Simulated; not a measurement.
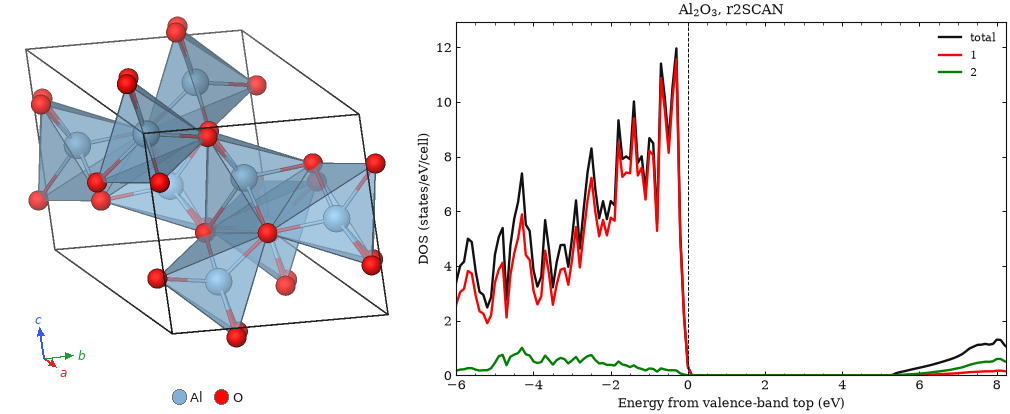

Density of states, beside the structure. Energies are counted from the top of the valence band. The partial curves are projected on Löwdin-orthogonalised atomic shells.

The material is Al$_{2}$O$_{3}$, space group C2/c, 10 atoms in the primitive cell; a = 5.28 Å, b = 5.28 Å, c = 5.15 Å, α = 110.92°, β = 110.92°, γ = 65.83°.

Level of theory: r2SCAN, built-in PAW, no spin polarisation, no spin-orbit coupling, 6×6×6 k mesh in the self-consistent step, 500 eV cutoff.

Assign each number in the legend. The candidates: Al p, O p.

Answer. 1 is O p; 2 is Al p.

Metal or insulator, going by the density of states?

Answer. There is a gap; over the k points computed it is 5.25 eV.

The density of states comes from the program's own step for it, whose mesh and broadening can differ from those of the self-consistent step. The PAW data sets were made with another functional. LDA, GGA and most meta-GGA functionals understate gaps. The cell is at −5 GPa in this functional. The usual form of Al2O3 is corundum.

Timing: the run behind this (10 atoms in its input) took 33 s of wall time on 4 threads of Arm Neoverse V2, with a peak memory of 1.1 GiB. Command: `dft run input.yaml --threads 4 --pin off --max-ram 11264MiB --backend cpu --events-out ev --progress --plain --runs-dir out`. The host was shared, and the program was a development build.
